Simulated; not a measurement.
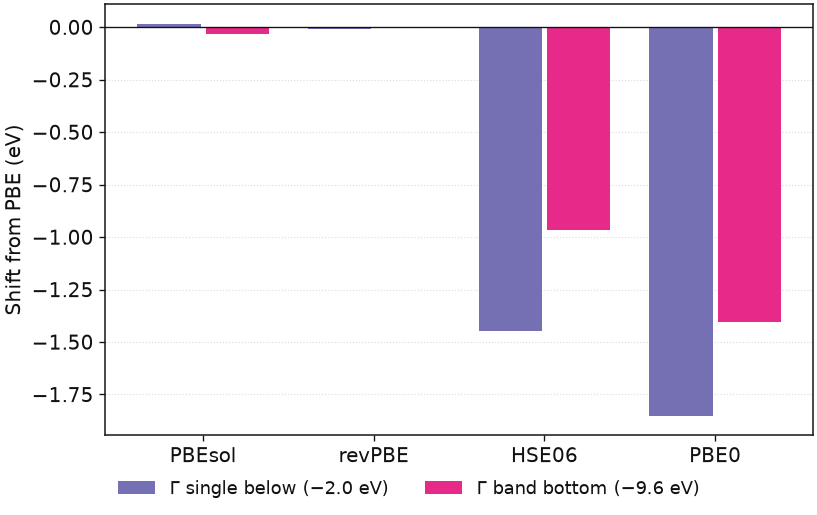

Levels near the Fermi level of Cu, space group I4/mmm, 1 atom in the primitive cell (a = 2.886 Å, c = 2.752 Å (tetragonal axes)), a metal, by five methods on one cell, as shifts from PBE. Each level is counted from the Fermi level of its run and named by k point, degeneracy (spin aside) and side; the legend gives its PBE energy; the band bottom is the lowest valence level above the core-like shells. The cell is at 7 GPa in PBE.

Question: Which method departs most from PBE, and how?

Answer: PBE0: it moves Γ single below by −1.85 eV and Γ band bottom by −1.40 eV. Exact exchange pushes filled levels down from the Fermi level and so widens the occupied bands.

Question: How does the occupied bandwidth compare?

Answer: The Fermi level lies 9.58 eV (PBE), 9.62 eV (PBEsol), 9.59 eV (revPBE), 10.55 eV (HSE06) and 10.99 eV (PBE0) above the band bottom.

| method | Γ single below (eV) | Γ band bottom (eV) |
| --- | --- | --- |
| PBE | −1.95 | −9.58 |
| PBEsol | −1.94 | −9.62 |
| revPBE | −1.96 | −9.59 |
| HSE06 | −3.40 | −10.55 |
| PBE0 | −3.81 | −10.99 |

Settings. PBE: built-in PAW, 13×13×13 k mesh, 420 eV cutoff, Gaussian smearing of 0.027 eV. PBEsol: built-in PAW, 13×13×13 k mesh, 420 eV cutoff, Fermi-Dirac smearing of 0.05 eV. revPBE: built-in PAW, 13×13×13 k mesh, 420 eV cutoff, Fermi-Dirac smearing of 0.05 eV. HSE06: built-in PAW, 8×8×8 k mesh, 420 eV cutoff, Fermi-Dirac smearing of 0.05 eV. PBE0: built-in PAW, 8×8×8 k mesh, 420 eV cutoff, Fermi-Dirac smearing of 0.05 eV. No run carries moments or holds spin-orbit coupling.

This isn't the form of Cu at room conditions, which is fcc. PBEsol, revPBE, HSE06 and PBE0: the PAW data sets were made with another functional. PBE, PBEsol and revPBE: the k mesh is thin for a metal, so its Fermi level is uncertain. HSE06 and PBE0: the k mesh is coarse, so the values aren't converged, least of all with exact exchange. PBE0: unscreened exact exchange wrongly thins out the states at the Fermi level of a metal. The meshes or smearings differ, which moves the Fermi levels.

Wall-clock times: PBE single point, 0.55 s on 2 threads; PBEsol single point, 1.8 s on 2 threads; revPBE band structure, 2.2 s on 2 threads; HSE06 single point, 18 s on one NVIDIA H100 GPU, with 2 threads; PBE0 single point, 24 s on one NVIDIA H100 GPU, with 2 threads. They ran on 2 threads of various AMD EPYC and Arm Neoverse processors, plus one NVIDIA H100 GPU for 2 of the runs. This isn't a like-for-like benchmark. The hosts were shared, so the times are rough. The program was a development build.
